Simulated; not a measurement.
Ta2O5

```cif
data_structure
_symmetry_space_group_name_H-M 'P 1'
_symmetry_Int_Tables_number 1
_cell_length_a 12.7853
_cell_length_b 4.8537
_cell_length_c 5.5276
_cell_angle_alpha 90.000
_cell_angle_beta 104.264
_cell_angle_gamma 90.000
_cell_volume 332.45
loop_
_atom_site_label
_atom_site_type_symbol
_atom_site_fract_x
_atom_site_fract_y
_atom_site_fract_z
_atom_site_occupancy
Ta1 Ta 0.13960 0.24546 0.76288 1
Ta2 Ta 0.63960 0.74546 0.76288 1
Ta3 Ta 0.36040 0.74546 0.73712 1
Ta4 Ta 0.86040 0.24546 0.73712 1
Ta5 Ta 0.36040 0.25454 0.23712 1
Ta6 Ta 0.86040 0.75454 0.23712 1
Ta7 Ta 0.13960 0.75454 0.26288 1
Ta8 Ta 0.63960 0.25454 0.26288 1
O1 O 0.00000 0.09396 0.75000 1
O2 O 0.50000 0.59396 0.75000 1
O3 O 0.00000 0.90604 0.25000 1
O4 O 0.50000 0.40604 0.25000 1
O5 O 0.39192 0.05714 0.53145 1
O6 O 0.89192 0.55714 0.53145 1
O7 O 0.10808 0.55714 0.96855 1
O8 O 0.60808 0.05714 0.96855 1
O9 O 0.10808 0.44286 0.46855 1
O10 O 0.60808 0.94286 0.46855 1
O11 O 0.39192 0.94286 0.03145 1
O12 O 0.89192 0.44286 0.03145 1
O13 O 0.29474 0.42715 0.87184 1
O14 O 0.79474 0.92715 0.87184 1
O15 O 0.20526 0.92715 0.62816 1
O16 O 0.70526 0.42715 0.62816 1
O17 O 0.20526 0.07285 0.12816 1
O18 O 0.70526 0.57285 0.12816 1
O19 O 0.29474 0.57285 0.37184 1
O20 O 0.79474 0.07285 0.37184 1
```

Space group C2/c; computed pressure about 5 GPa in this cell.

These are results of an electronic-structure code, DFT, PAW plane waves, PBE, not measurements.

In a PAW calculation such maps are meaningful between the atoms, not at the nuclei.

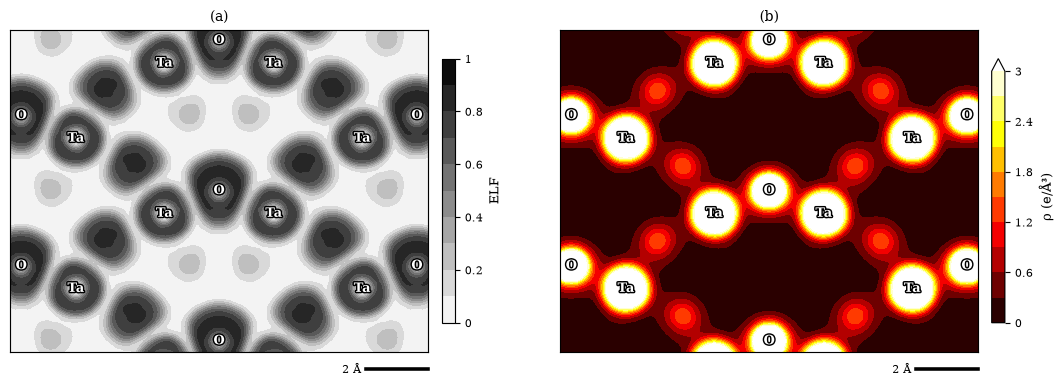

Figure 1. (a) ELF; (b) valence charge density (pseudo) on the (001) plane of the conventional cell.

Q: What does the map show?

A: The plane passes through Ta and O nuclei. Atoms just off the plane (O, 0.7 Å away) can leave unmarked features too. Ta–O (1.92 Å): the density is about 1.1 e/Å³ at the midpoint; the ELF peaks at about 0.80 in the valence shell of O, 0.6 Å from its nucleus, and drops to about 0.25 between the two atoms (no localised pair shows between them). Between the atoms the lowest density in this plane is 0.02 e/Å³. The features right at Ta lie inside the PAW spheres, where the map follows smoothed inner orbitals and isn't to be read closely.

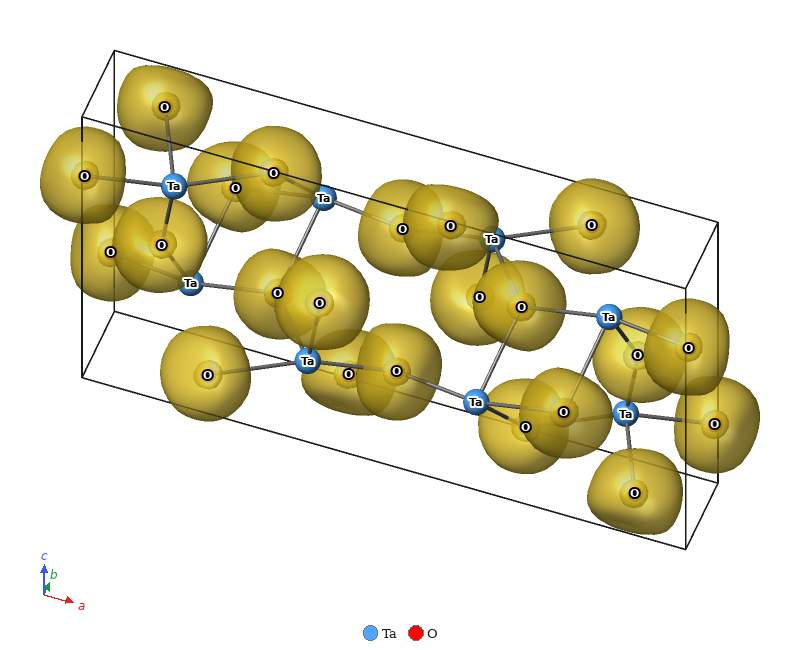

Figure 2. Isosurface of the ELF at 0.6 (yellow), seen at an oblique angle. Core shells and regions of very low density are left out. Sticks mark near contacts.

Q: What do the ELF domains correspond to?

A: At this value the surface marks out 20 regions wrapped around O (the valence shell of each), counted in one cell of 28 atoms. Any copies at cell faces, edges or corners count once. Along the contacts the grid gives the following. Ta–O (1.85 Å): the ELF peaks at about 0.80 in the valence shell of O, 0.5 Å from its nucleus, and drops to about 0.25 between the two atoms (no localised pair shows between them).

Q: What Bader charges does the calculation give?

A: Electrons move from Ta towards O. Bader charges: Ta +2.94 and O −1.26 to −1.11 e.

Timing: the run behind this (14 atoms in its input) took 2.9 min of wall time on 2 threads of Arm Neoverse V1, with a peak memory of 0.6 GiB. Command: `dft run input.yaml --threads 2 --pin off --max-ram 2560MiB --backend cpu --events-out ev --progress --plain --runs-dir out`. The host was shared, so the time is rough. The program was a development build.
